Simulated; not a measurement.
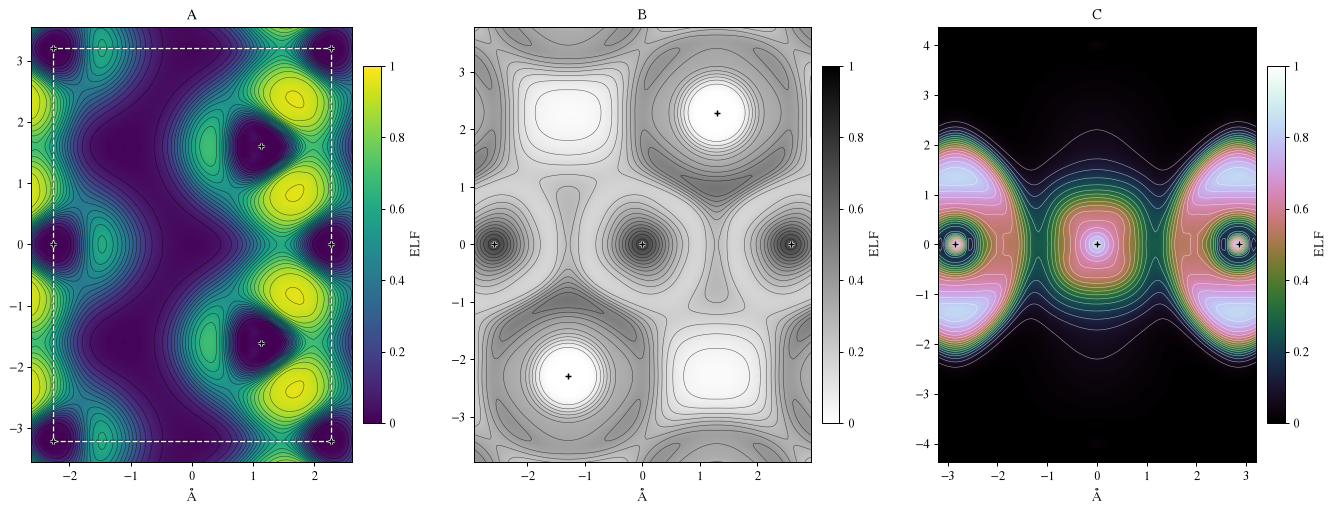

The electron localisation function of 3 systems, each on a plane through atoms (crosses mark nuclei in the plane).

All numbers below come from DFT r2SCAN, scalar-relativistic, plane waves, PAW.

System 1: AuI3, the (110) plane of the conventional cell. Space group Pm-3m; started from the ReO3 prototype, which need not be the ambient phase.

```
Au I
1.0
     5.69297    0.00000    0.00000
     0.00000    5.69297    0.00000
     0.00000    0.00000    5.69297
Au I
1 3
Direct
  0.00000 0.00000 0.00000
  0.50000 0.00000 0.00000
  0.00000 0.00000 0.50000
  0.00000 0.50000 0.00000
```

System 2: BP, the (101) plane of the conventional cell. Space group F-43m; started from the BP prototype.

```
B P
1.0
     4.53543    0.00000    0.00000
     0.00000    0.00000   -4.53543
     0.00000    4.53543    0.00000
B P
4 4
Direct
  0.50000 0.50000 0.00000
  0.00000 0.50000 0.50000
  0.00000 0.00000 0.00000
  0.50000 0.00000 0.50000
  0.75000 0.75000 0.25000
  0.25000 0.75000 0.75000
  0.25000 0.25000 0.25000
  0.75000 0.25000 0.75000
```

System 3: NiSb, the (110) plane of the conventional cell. Space group P6₃/mmc; started from the NiSb prototype; computed pressure about −3 GPa in this cell; the program warned that a starting moment wasn't kept; spin-polarised, but the moments vanished.

```
Ni Sb
1.0
     3.97105    0.00000    0.00000
    -1.98553    3.43903    0.00000
     0.00000    0.00000    5.16801
Ni Sb
2 2
Direct
  0.00000 0.00000 0.00000
  0.00000 0.00000 0.50000
  0.33333 0.66667 0.25000
  0.66667 0.33333 0.75000
```

Q: Match each panel to its system.

A: Panel A is system 2, BP: the plane holds B and P. B–P (1.96 Å): the ELF peaks at about 0.95 between the atoms; localised, covalent bonding. Panel B is system 3, NiSb: the plane holds Ni and Sb. Ni–Ni (2.58 Å): the ELF is about 0.25 at the midpoint: no localised pair shows between them. Panel C is system 1, AuI3: the plane holds Au and I. Au–I (2.85 Å): the ELF is about 0.35 at the midpoint and 0.25 at its lowest between the atoms (no localised pair shows between them).

Cost: 3 timed runs behind this (r2SCAN single point; inputs of 2 to 4 atoms) needed 6 to 34 s of wall time each, on 2 to 4 threads of Arm Neoverse V2. Launch command of the longest: `dft run input.yaml --threads 4 --pin off --max-ram 7168MiB --backend cpu --events-out ev --progress --plain --runs-dir out`. The hosts were shared, and the program was a development build.
